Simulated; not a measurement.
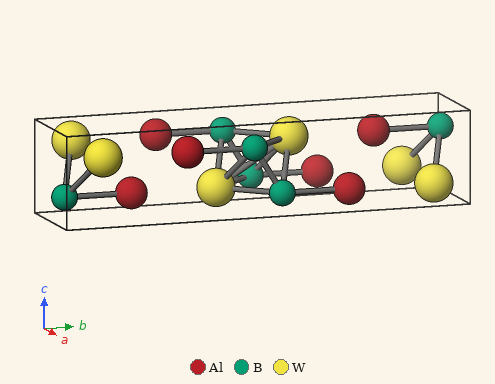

Shown here is a ball-and-stick view of the crystal, taken slightly off an axis. The lines enclose the conventional unit cell; boundary atoms appear with their images. Cell: a = 3.20 Å, b = 13.92 Å, c = 3.11 Å, α = 90.00°, β = 90.00°, γ = 90.00°.

Source of the structure: a structure as deposited in the Crystallography Open Database. Earlier steps of the study may have refined or changed the cell and positions. The program was used for an electronic-structure calculation on it.

Question: Describe the crystal.

Answer: The solid is AlBW. Space group: Cmcm (No. 63). Lattice: base-centred orthorhombic. The cell comprises 4 formula units: 4 Al, 4 B, 4 W.

Setup: DFT r2SCAN, scalar-relativistic, plane waves, PAW; plane waves up to 500 eV, k-points about 0.17 Å⁻¹ apart, Gaussian smearing of 0.1 eV, no spin polarisation.

Question: Classify it as metallic or gapped, with the value.

Answer: No gap: in this calculation bands cross the Fermi level.

Question: What does a Bader analysis give?

Answer: Al +1.49 e; B -0.98 e; W -0.52 e.

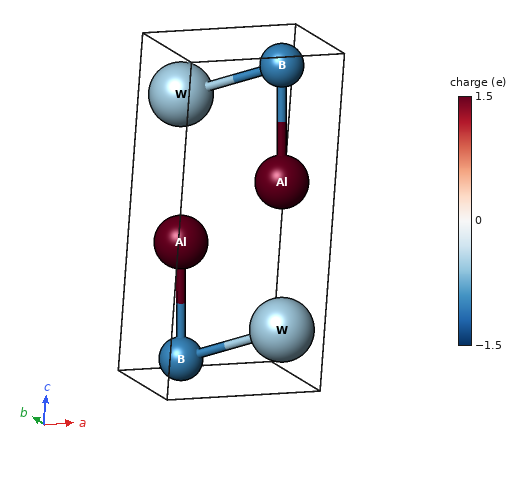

The atoms coloured by those charges. The run's cell of 6 atoms is drawn in a reduced setting, so axes and origin can differ from the first picture.

Question: Is this the optimised geometry for these settings?

Answer: Yes. All forces vanish to within 0.01 eV/Å. The pressure is 0.0 GPa, close to zero.

Time and hardware: the r2SCAN single point behind this (6 atoms in its input) took 11 min on one thread of Arm Neoverse N1, with a peak memory of 1.7 GiB. Launch command: `dft run input.yaml --threads 1 --pin off --max-ram 2560MiB --backend cpu --events-out ev --progress --plain --runs-dir out`. The host was shared, so the time is rough. The program was a development build.
